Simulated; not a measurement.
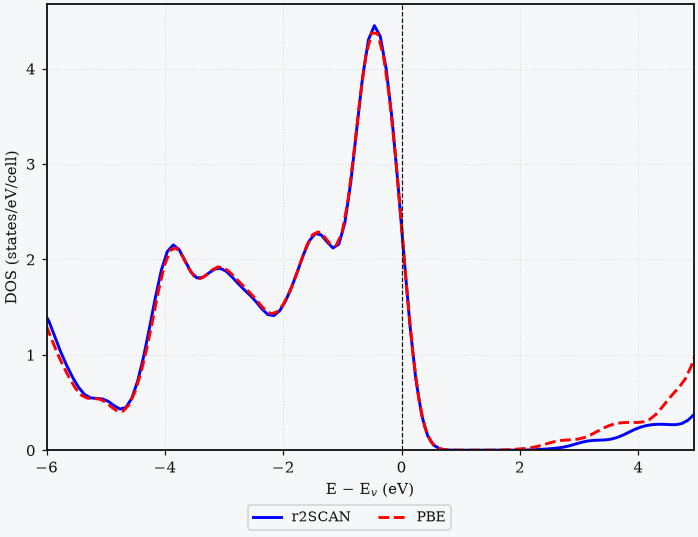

Total densities of states of SnO$_{2}$, space group R-3m, 3 atoms in the primitive cell (a = 3.234 Å, c = 14.402 Å (hexagonal axes)), by two methods on the same cell. The DOS curves are built from the levels of the k mesh with Gaussians 0.55 eV wide, which also blur the band edges; ripples of that width can come from the mesh. Each is counted from its own valence-band top.

> How do the methods compare?

r2SCAN gives a gap of 2.44 eV and PBE gives a gap of 1.94 eV.

Settings. r2SCAN: all-electron LAPW, no spin polarisation, no spin-orbit coupling, 10×10×10 k mesh, Fermi-Dirac smearing of 0.05 eV. PBE: all-electron LAPW, no spin polarisation, no spin-orbit coupling, 10×10×10 k mesh, Fermi-Dirac smearing of 0.05 eV.

Gaps are the smallest over all k points computed. The cell is at −7 GPa in r2SCAN and −1 GPa in PBE. LDA, GGA and most meta-GGA functionals understate gaps. The usual form of SnO2 is rutile.

Wall-clock times with 3 atoms in the input: PBE band structure, 28 s; r2SCAN band structure, 38 s. They ran on 2 threads of Intel Xeon at 2.7 GHz. Each time covers all that its run computed. The hosts were shared, so the times are rough. The program was a development build.
